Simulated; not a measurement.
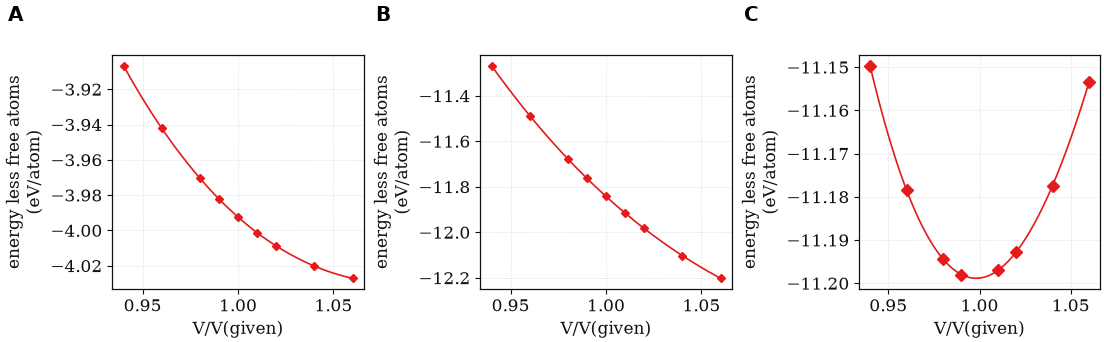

Each panel shows the energy less free atoms against V/V(given) for one of these solids: AgO, F-43m (No. 216), 14.0 Å³/atom; Re, P6_3/mmc (No. 194), 12.2 Å³/atom; WC, P-6m2 (No. 187), 10.3 Å³/atom.

How it was computed, with an electronic-structure code: periodic Kohn-Sham DFT of a crystal at fixed atoms, scaled to the stated factor times the given cell; pressure positive in compression, energy less spherical unpolarised free atoms. Level: PBEsol.

Which panel belongs to which solid?

Answer. A is AgO (energy less free atoms from −4.0271 eV/atom to −3.9067 eV/atom); B is Re (energy less free atoms from −12.2020 eV/atom to −11.2684 eV/atom); C is WC (energy less free atoms from −11.1980 eV/atom to −11.1497 eV/atom, V0 10.29 Å³/atom, B0 407 GPa).

For AgO, limits of the calculation: the volumes run don't bracket the minimum of the energy, so any equilibrium value is extrapolated.

For Re, limits of the calculation: cell far from its zero-pressure volume; no spin-orbit coupling on heavy atoms; the volumes run don't bracket the minimum of the energy, so any equilibrium value is extrapolated; the atomic fractions, and in a volume scan the shape, are frozen while scaling, which makes layered, chain and framework solids too stiff.

For WC, limits of the calculation: no spin-orbit coupling on heavy atoms; the atomic fractions, and in a volume scan the shape, are frozen while scaling, which makes layered, chain and framework solids too stiff.

Time and hardware: 26 timed runs behind this (inputs of 2 atoms) took 11 s to 2.4 min of wall time each (median 40 s), on one thread of various Intel Xeon processors. Launch command: `dft run input.yaml --threads 1 --pin off --max-ram 3072MiB --backend cpu --events-out ev --progress --plain --runs-dir out`. The hosts were shared with other jobs. The program was a development build.
